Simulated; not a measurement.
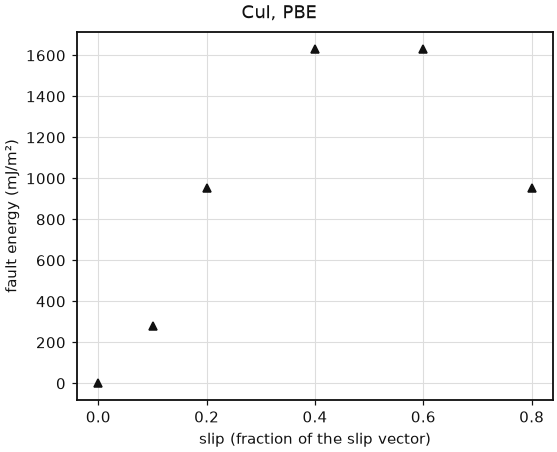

The figure shows the fault energy against slip for CuI, space group F-43m (No. 216).

Starting cell:
```
CELL_PARAMETERS angstrom
-0.00231 0.00000 -6.07896
-4.29889 0.00000 0.00161
0.00000 8.59773 0.00000
ATOMIC_POSITIONS crystal
Cu 0.73183 0.53662 0.37504
Cu 0.23183 0.03662 0.12496
Cu 0.73172 0.53628 0.87498
Cu 0.23172 0.03628 0.62502
I 0.98180 0.03657 0.37498
I 0.48180 0.53657 0.12502
I 0.98174 0.03633 0.87501
I 0.48174 0.53633 0.62499
```

Calculation: rigid slide of a crystal across a plane by tilting cell vector c, one fault a cell, unrelaxed, by plane-wave density functional theory with PAW datasets, free energies less that of the undisturbed cell; scalar-relativistic. Level: PBE, no spin polarisation.

- wave cutoff: 420 eV
- k mesh: 5×6×3
- occupations: Gaussian
- smearing width: 0.05 eV
- k shift: (0, 0, 0) (mesh steps)
- start: relaxed
- height of the cut: 0 (fraction of cell vector c)
- slip vector: (1, 0) (multiples of cell vectors a and b)

From this curve and the settings, what does the calculation give for the shear traction and gap on the k mesh at the same points?

The shear traction goes from 0.00 GPa at slip 0.0 to −11.37 GPa at 0.8, not monotonically, with a high of 11.34 GPa at 0.2. The gap on the k mesh stays open and runs from 1.100 eV at slip 0.0 to 0.958 eV at 0.8, with its least value, 0.538 eV, at 0.4.

```tsv
slip (fraction of the slip vector)	shear traction (GPa)	gap on the k mesh (eV)
0.0	0.00	1.100
0.1	8.91	1.022
0.2	11.34	0.958
0.4	1.64	0.538
0.6	-1.62	0.539
0.8	-11.37	0.958
```

Note: odd k mesh can miss points on the zone edge.

Timing: 6 of the runs behind this (PBE single point; inputs of 8 atoms) took 24 to 63 s of wall time each (median 41 s), on 2 threads of AMD EPYC 7B13 (Zen 3). Launch command: `dft run input.yaml --threads 2 --pin off --max-ram 5120MiB --backend cpu --events-out ev --progress --plain --runs-dir out`. The hosts were shared with other jobs. The program was a development build.
